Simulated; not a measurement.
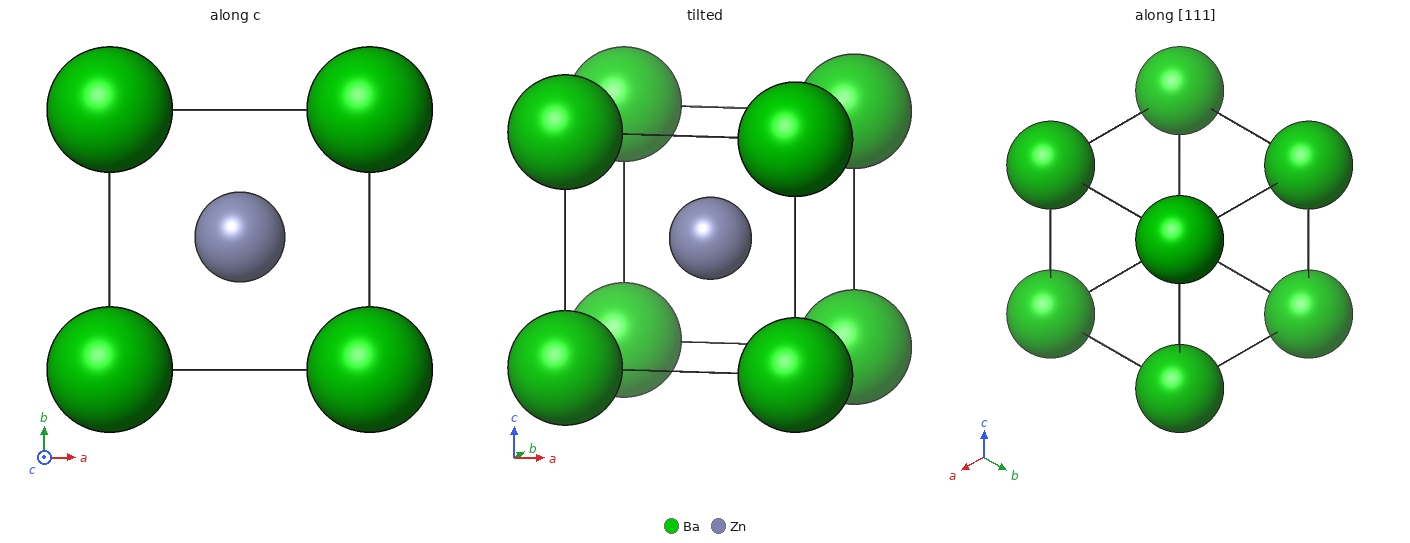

Spheres-only representation of a periodic structure, projected along the c axis, slightly off an axis and along [111]. Lines trace the edges of the unit cell.

> What is the chemical formula?

BaZn. The cell holds 1 Ba, 1 Zn, counting shared atoms by their share.

> Which symmetric structure lies closest to this one?

Strictly the space group is Pm (No. 6, within 0.01 Å). It is a distorted form of a primitive cubic structure, space group Pm-3m (No. 221) within 0.25 Å: caesium chloride (CsCl, B2) type.

The cell started as a structure listed in the Materials Project. The cell was then strained or its atoms displaced on purpose. An electronic-structure calculation with the program was run on it.

Run time: the PBEsol single point behind this (2 atoms in its input) took 2.2 min on one thread (processor not recorded). The program was a development build.
